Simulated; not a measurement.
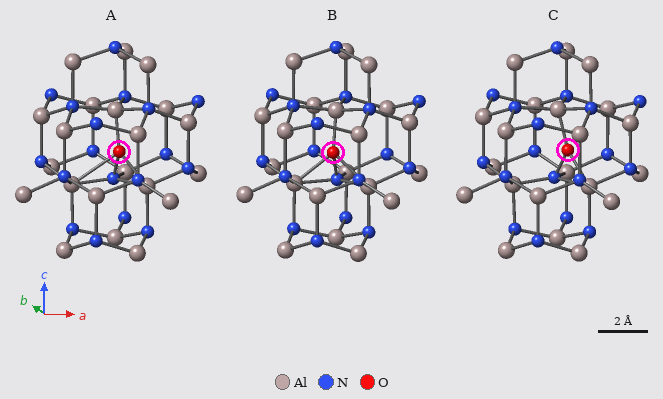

3 geometries from a converged minimum-energy path of a defect cell of composition Al₁₆N₁₆O (33 atoms in the cell), shuffled. The picture is a ball-and-stick view of the atoms within 4.7 Å of the middle of the path, seen from a free direction. The moving atom is ringed, with any periodic copies. Bonds to atoms that aren't drawn are left out.

Theory: DFT PBE, scalar-relativistic, plane waves, PAW. Set-up: plane-wave cutoff 420 eV; k-point mesh 2 × 2 × 2; Gaussian smearing 0.02 eV; 3 movable images; climbing image.

> Which frame is the top of the path?

B. In order along the path, whose images run from 0 to 4: C (image 0, 0.000 eV), A (image 1, +0.100 eV), B (image 2, +0.248 eV). The O atom travels furthest, 1.04 Å from end to end, along −a, on a path that bends up to 0.28 Å away from the straight line. At the highest image its nearest neighbour (N) is 1.50 Å away, against 1.47 Å at the start, and the surrounding atoms stand up to 0.15 Å off the mean of their end positions.

Limits of the set-up: the periodic images lie only 6.3 Å apart, so the values are limited by the cell's size.

Cost: 100 s on 4 threads of Arm Neoverse V2, on a shared host, peak memory 1.7 GiB.
